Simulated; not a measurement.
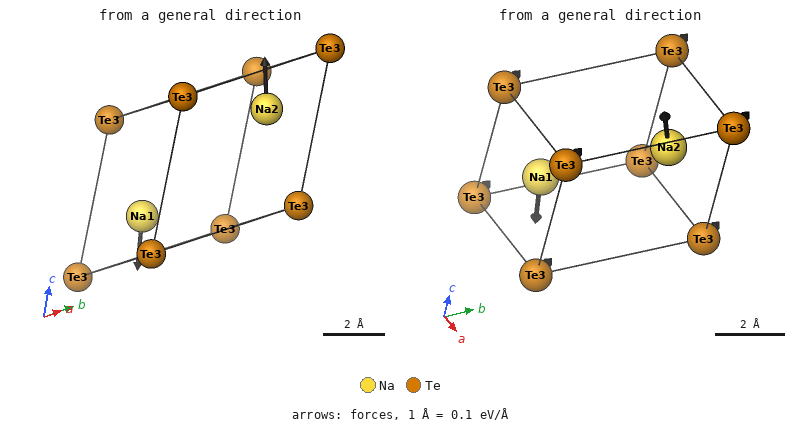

A spheres-only rendering, viewed from two general directions. The edges of the cell (the run's own, in a reduced setting) are marked. The arrows are the computed forces on the atoms.

System: Na2Te. The calculation: DFT PBEsol, scalar-relativistic, plane waves, PAW, with a 420 eV plane-wave basis, k-points about 0.25 Å⁻¹ apart, Gaussian smearing of 0.02 eV, no spin polarisation.

Has this structure been optimised to equilibrium?

No. The atoms still feel forces of up to about 0.13 eV/Å, above a usual threshold of 0.01 to 0.03 eV/Å.

Where does the largest force act?

Na1 and Na2, about 0.13 eV/Å.

Provenance: a structure as deposited in the Crystallography Open Database. The cell was then strained or its atoms displaced on purpose. A calculation with the program used it as input.

Run time: the PBEsol single point behind this (3 atoms in its input) needed 18 s of wall time on one thread (processor not recorded). The program was a development build.
